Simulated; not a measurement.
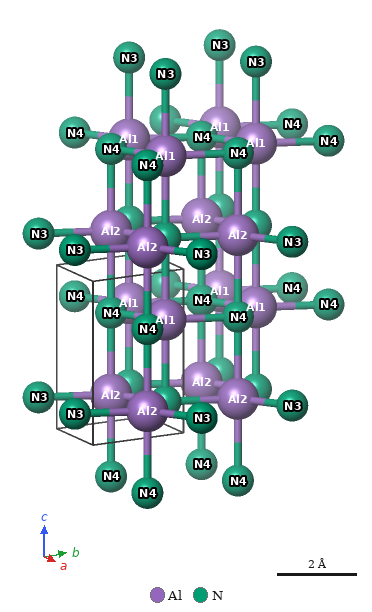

This is a symmetric starting cell of AlN. The picture is a ball-and-stick view of the cell of the calculation, repeated 2 × 2 × 2 with one cell outlined, seen slightly off an axis.

Method: DFT PBEsol, scalar-relativistic, plane waves, PAW. Settings: plane-wave cutoff 420 eV; k-point mesh 9 × 9 × 6; occupations gaussian; smearing width 0.02 eV; no spin polarisation.

Now this is done to it. The cell is strained by −1.1 % along c and +1.9 % across it (volume +2.8 %), the atoms keeping their fractional coordinates. No relaxation follows. The starting cell wasn't computed here and needn't be at equilibrium, so the pressure needn't be due to the change alone.

> Predict the response.

The pressure is −9.2 GPa (not all of it need come from the change, since the unchanged cell can be under pressure at this level too). The principal stresses (compression positive) are −6.0 GPa along c and −10.8 GPa across it. All forces vanish by symmetry. Near-neighbour distances before and after: Al–N 1.912 → 1.949 Å, Al–N 2.094 → 2.072 Å. The space group stays P6_3/mmc (No. 194).

Drawn alike, the variant:

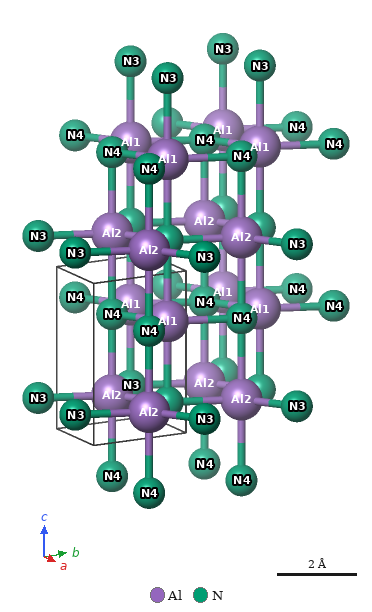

The PBEsol single point behind this (4 atoms in its input) needed 1.1 s on one thread (processor not recorded). Launch command: `dft run input.yaml --threads 1 --pin off --max-ram 1331MiB --backend cpu --events-out ev --progress --plain --runs-dir out`. The program was a development build.
